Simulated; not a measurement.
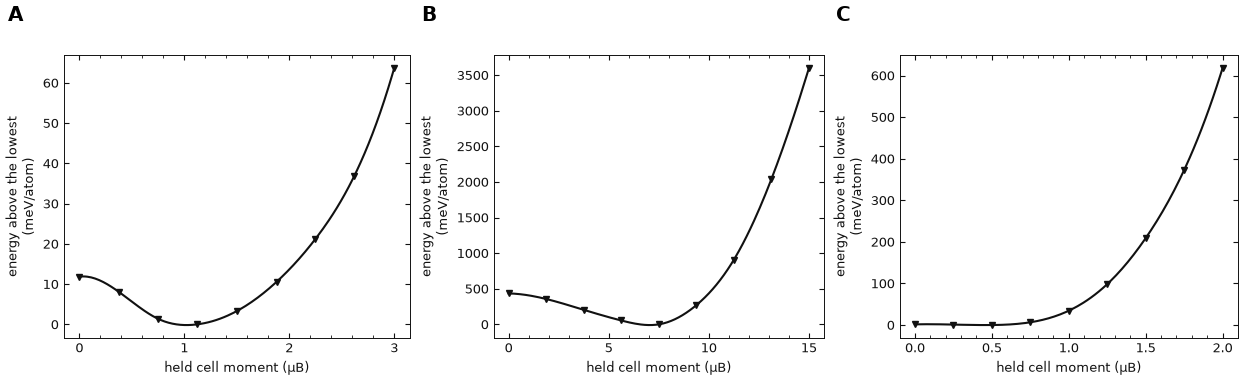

Each panel shows the energy above the lowest against held cell moment for one of these solids: GaFe₃, Pm-3m (No. 221), 12.7 Å³/atom; HRh, Fm-3m (No. 225), 8.2 Å³/atom; NiPt₃, Pm-3m (No. 221), 14.3 Å³/atom.

Computed with an electronic-structure code: fixed-spin-moment curve at fixed atoms: the total collinear moment of the cell is held, energies count from the lowest point of the curve, pressure is positive in compression; plane-wave DFT of a periodic cell. Level: PBE, collinear spin.

> Which panel belongs to which solid?

A is NiPt₃ (energy above the lowest from 0.0 meV/atom to 63.7 meV/atom); B is GaFe₃ (energy above the lowest from 0 meV/atom to 3599 meV/atom); C is HRh (energy above the lowest from 0 meV/atom to 618 meV/atom).

For GaFe₃, limits of the calculation: one run started without moments.

For HRh, limits of the calculation: one run started without moments.

For NiPt₃, limits of the calculation: one run started without moments.

Timing: 27 timed runs behind this (PBE single point; inputs of 2 to 4 atoms) took 2.8 to 39 s of wall time each (median 25 s), on one thread of Arm Neoverse V1 or Arm Neoverse V2. The hosts were shared with other jobs. The program was a development build.
